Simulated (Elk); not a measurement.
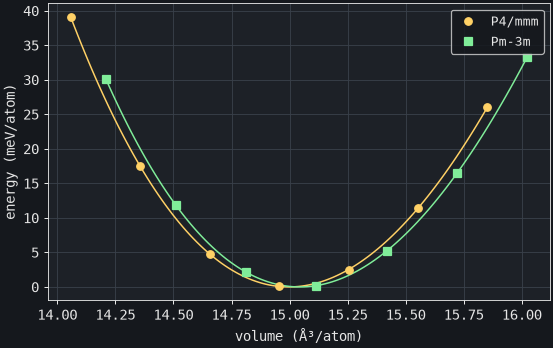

The figure shows the energy against volume, with one curve for each structure, for TiRh. Each energy curve has its own zero, so the curves don't rank the structures.

How it was computed, with Elk 11.2.3 (patched build): all-electron LAPW DFT, no spin polarisation; energies at scaled volumes of the given cell, shape and fractions fixed, counted from the fit's minimum, third-order Birch-Murnaghan fit. Level: PBE.

occupations Fermi–Dirac; smearing width 0.05 eV; potentials APW+lo converged.

Settings that differ: P4/mmm: k mesh 9×9×8; Pm-3m: k mesh 9×9×9.

The numbers behind the figure:

P4/mmm:
| volume (Å³/atom) | energy (meV/atom) |
| --- | --- |
| 14.06 | 39.13 |
| 14.36 | 17.51 |
| 14.66 | 4.79 |
| 14.95 | 0.08 |
| 15.25 | 2.51 |
| 15.55 | 11.39 |
| 15.85 | 26.04 |

Pm-3m:
| volume (Å³/atom) | energy (meV/atom) |
| --- | --- |
| 14.21 | 30.17 |
| 14.51 | 11.83 |
| 14.81 | 2.13 |
| 15.12 | 0.20 |
| 15.42 | 5.19 |
| 15.72 | 16.44 |
| 16.02 | 33.25 |

Caveats: shape and atomic fractions are frozen while scaling, which makes layered, chain and framework solids too stiff.

Cost: of two timed runs behind this (PBE single point; inputs of 2 atoms), the shorter took 2.3 min of wall time and the longer 12 min, on 2 to 4 threads of Arm Neoverse V2 or Intel Xeon Platinum 8488C (Sapphire Rapids). Launch command of the longer: `OMP_NUM_THREADS=2 elk`. The hosts were shared with other jobs, which can slow a run.
